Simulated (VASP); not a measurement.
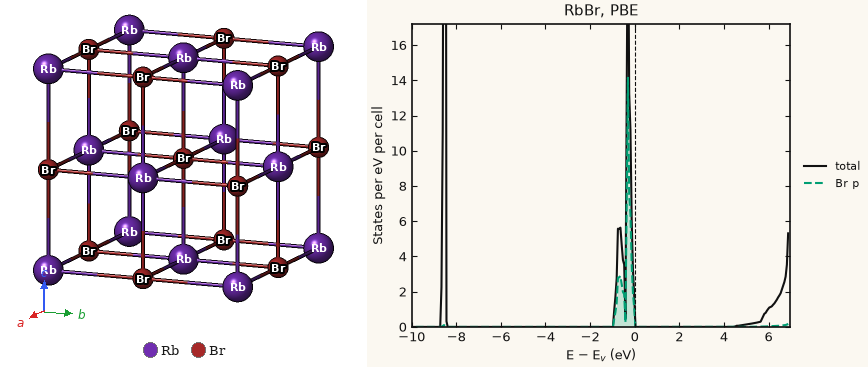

Density of states, beside the structure. Energies are counted from the top of the valence band. The partial curves are projected inside the PAW spheres; the rest of the total lies in parts that aren't drawn and between the spheres.

The material is rocksalt RbBr, space group Fm-3m, 2 atoms in the primitive cell; cubic a = 6.855 Å.

Computed with VASP 6.6.1: PBE, VASP PAW PBE potentials, release 64 (Rb_sv, Br), no spin polarisation, no spin-orbit coupling, 7×7×7 k mesh in the self-consistent step, 520 eV cutoff.

**Metal or insulator, going by the density of states?**

There is a gap; over the k points computed it is 4.36 eV.

**Which states form the top of the valence band?**

By projected weight, the top eV of the valence band is Br p almost alone (inside the spheres).

The density of states was taken on a 11×11×11 mesh with the tetrahedron method. Spin-orbit coupling is left out, which matters for Br. LDA, GGA and most meta-GGA functionals understate gaps.

The VASP run behind this (2 atoms in its input) needed 52 s of wall time on one MPI rank of AMD EPYC 7R43 (Zen 3). Launch command: `mpirun -np 1 vasp_std > vasp.out`. The host was shared with other jobs, which can slow a run.
